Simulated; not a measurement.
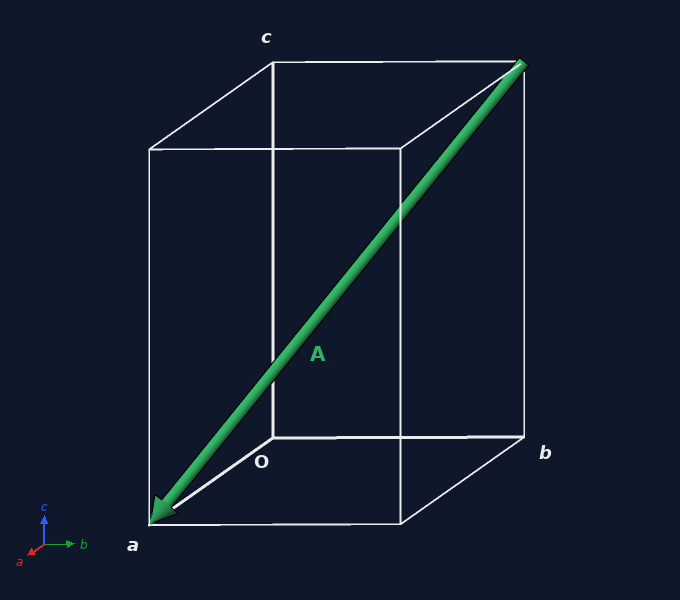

The arrow starts at a corner of the unit cell and ends on its surface; where a tip isn't a corner, dashed lines run from it parallel to the axes. Crystal: SnS2, a calculation's input that goes back to an entry of the Crystallography Open Database (an earlier step may have relaxed or displaced it). All values are computed from the atomic coordinates in the standard setting (tolerance 0.002 Å).

a = 3.661 Å, b = 3.661 Å, c = 5.962 Å, α = 90.00°, β = 90.00°, γ = 120.00°.

### Give [uvw] of the arrow.

Arrow A runs from (0, 1, 1) to (1, 0, 0), so [1 −1 −1], in four indices [1 −1 0 −1].

### How long is the vector ua + vb + wc?

8.703 Å.

Timing: the run behind this (3 atoms in its input) took 11 s (wall time) on 4 threads of Arm Neoverse V2, with a peak memory of 0.42 GiB. The host was shared, and the program was a development build.
